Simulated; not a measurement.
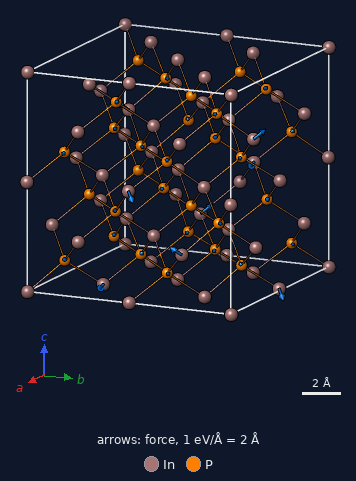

Starting geometry of a defect cell of composition In17P15 (cell charge −2) with the computed forces as blue arrows. A ball-and-stick model of the conventional cell (2 times the calculation's cell), seen from a free direction. Lengths and directions refer to the drawn axes.

Case: In on a P site (d), charge -2, atoms relaxed at the host's cell.

Theory: DFT PBE, scalar-relativistic, plane waves, PAW. Set-up: plane-wave cutoff 420 eV; k-point mesh 2 × 2 × 2; occupations gaussian; smearing width 0.02 eV; mesh shifted by (0.5, 0.5, 0.5); no spin polarisation; atoms relaxed in a fixed cell; force threshold 0.025 eV/Å; at most 45 steps.

**What follows when this structure is relaxed?**

It isn't relaxed: the largest force vector, on In atoms, is 0.45 eV/Å. The atoms end up moving mostly along the starting forces (cosine between the two patterns 0.95). Over 2 accepted moves (3 points after the start) the energy falls by 43.6 meV per cell of the calculation. Largest force component: 0.26 eV/Å at the start, 0.0068 eV/Å at the end. The line search rejected the trial step at point 1 of the run, counted from 0. The largest moves, 0.041 Å, are those of In atoms. By element the largest moves are In 0.041 Å, P 0.009 Å. The lattice vectors keep their values. Near-neighbour distances that change, for instance: In–In 2.707 → 2.666 Å, In–P 2.582 → 2.596 Å, In–P 2.558 → 2.550 Å.

Limits of the set-up: the cell is charged, on a uniform background, and energies carry no finite-size correction.

The PBE relaxation behind this (32 atoms in its input) took 56 s on 4 threads of Arm Neoverse V2, with a peak memory of 1.8 GiB. The command was `dft run input.yaml --threads 4 --pin off --max-ram 6144MiB --backend cpu --events-out ev --progress --plain --runs-dir out`. The machine was shared with other jobs. The program was a development build.
